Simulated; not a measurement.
Here is a crystal structure:

```
CELL_PARAMETERS angstrom
3.81370 0.00000 0.00000
0.00000 3.81370 0.00000
0.00000 0.00000 4.88691
ATOMIC_POSITIONS crystal
Sn 0.00000 0.50000 0.23537
Sn 0.50000 0.00000 0.76463
O 0.50000 0.50000 0.00000
O 0.00000 0.00000 0.00000
```

Characterise the structure given above.

Answer. It has the composition SnO. The space group is P4/nmm (No. 129); the lattice is primitive tetragonal. The cell comprises 2 formula units: 2 Sn, 2 O. Each Sn atom is coordinated by four O at 2.23 Å. Each O is bonded to four Sn in a distorted tetrahedral arrangement at 2.23 Å. The contacts within bonding distance build SnO layers parallel to (001).

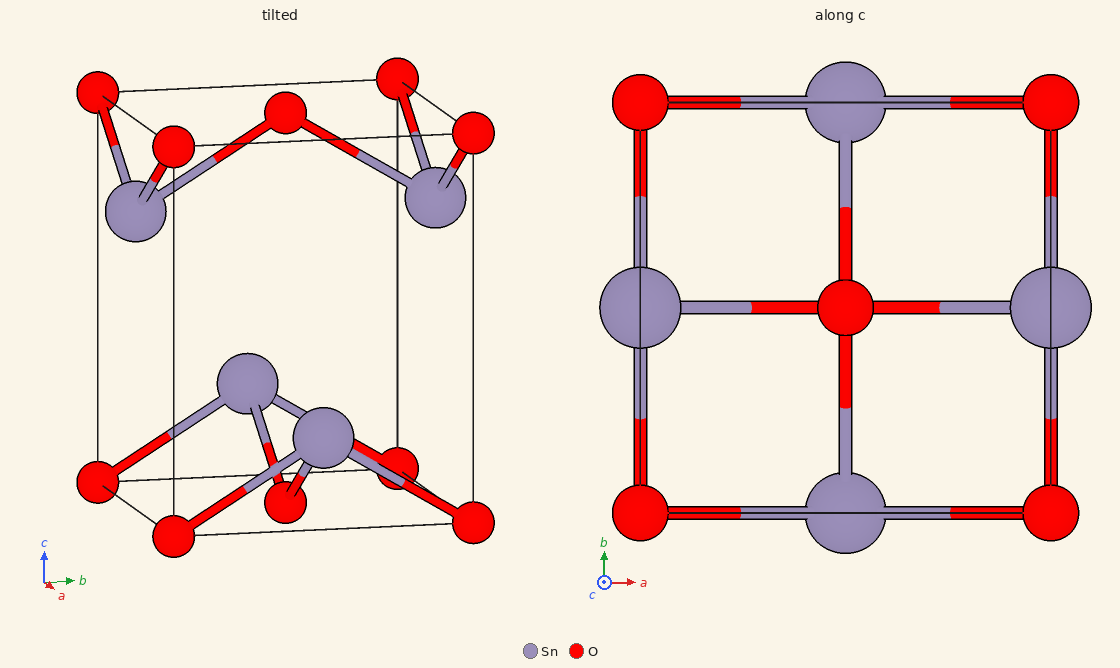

Crystal structure, ball-and-stick style, seen slightly off an axis and along the c axis. The box is the conventional unit cell; atoms on or close to its faces, edges and corners are drawn wherever they repeat. Colours: tin purple, oxygen red.

The initial geometry was a structure listed in the Materials Project. Earlier steps of the study may have refined or changed the cell and positions. It was run through an electronic-structure code as a DFT input.

Run time: a run of the PBE single point behind this (4 atoms in its input) took 2.9 s of wall time on one thread of Intel Xeon Platinum 8375C (Ice Lake), with a peak memory of 0.4 GiB. Command: `dft run input.yaml --threads 1 --pin off --max-ram 2560MiB --backend cpu --events-out ev --progress --plain --runs-dir out`. The host was shared, and the program was a development build.
